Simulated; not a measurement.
GeAs

The calculation's input:

```
crystal:
  lattice:
    - [-1.8575, 1.8575, 2.916]
    - [1.8575, -1.8575, 2.916]
    - [1.8575, 1.8575, -2.916]
  atoms:
    - { symbol: Ge, position: [0.0, 0.0, 0.0] }
    - { symbol: As, position: [0.414, 0.414, 0.0] }
basis:
  ecutwfc: 500
kpoints:
  mp_grid: { grid: [18, 18, 18] }
hamiltonian:
  xc: r2scan
scf:
  occupations: { method: gaussian, width: 0.15 }
output:
  forces: true
  stress: true
  eigenvalues: true
  write_density: true
  write_potential: true
  elf: true
  volumetric_format: npy
```

Command:

```sh
dft run input.yaml --threads 1 --pin off --max-ram 1228MiB --backend cpu --events-out ev --progress --plain --runs-dir out
```

Below, planes, directions and counts refer to the conventional cell (a = 3.71 Å, b = 3.71 Å, c = 5.83 Å, α = 90.00°, β = 90.00°, γ = 90.00°).

Space group I4mm; not relaxed (largest force 0.5 eV/Å); computed without spin polarisation.

All numbers below come from an electronic-structure code, DFT r2SCAN, scalar-relativistic, plane waves, PAW.

Core electrons are frozen (PAW), and the valence fields are smoothed inside the atomic spheres.

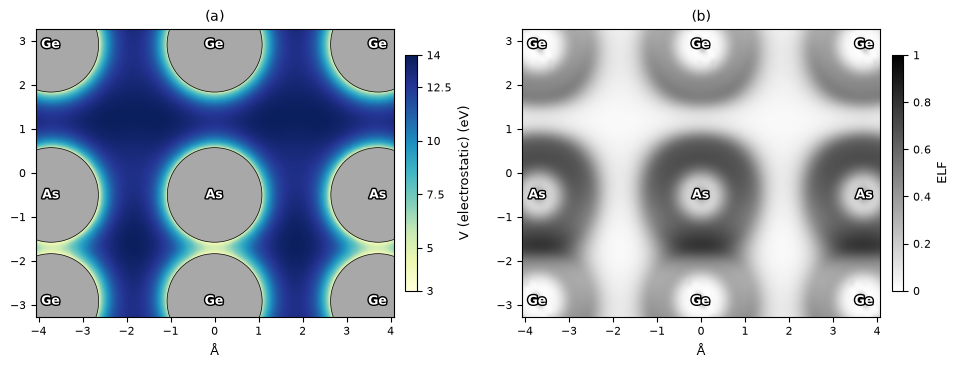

Figure 1. (a) electrostatic potential (local pseudopotential plus Hartree) felt by an electron; (b) ELF on the (100) plane of the conventional cell. Grey discs cover the atomic cores in the potential map.

Read the bonding off the picture.

Answer.
- The plane passes through Ge and As nuclei.
- Ge–As (2.41 Å): the ELF peaks at about 0.80 between the atoms.
- Outside the cores the potential energy rises away from the atoms and is highest about 2.2 Å from the nearest atoms; its zero is arbitrary.

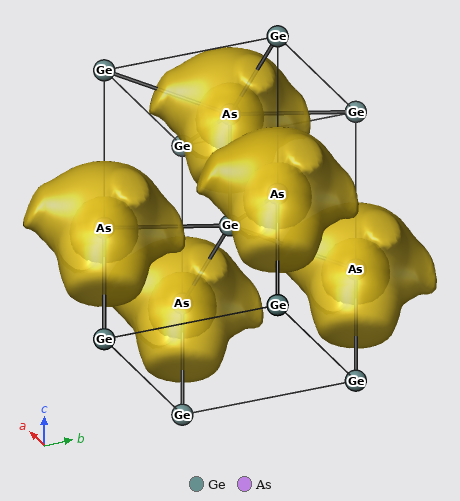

Figure 2. Isosurface of the electron localisation function at 0.55 (yellow), seen at an oblique angle. Only the valence region is drawn (cores and ρ < 0.01 e/Å³ removed). Sticks mark near contacts.

What do the ELF domains correspond to?

Answer. The surface consists of two regions on As in which the atom's valence shell and bonds are merged, counted in one cell of 4 atoms. Any copies at cell faces, edges or corners count once. Profiles from the grid: Ge–As (2.67 Å): the ELF peaks at about 0.70 in the valence shell of As, 1.1 Å from its nucleus, and is about 0.65 at the midpoint.

Does the calculation give a band gap?

Answer. It is gapless in this calculation (a metal or semimetal).

Cost: the r2SCAN single point behind this (2 atoms in its input) needed 38 s on one thread (processor not recorded). The program was a development build.
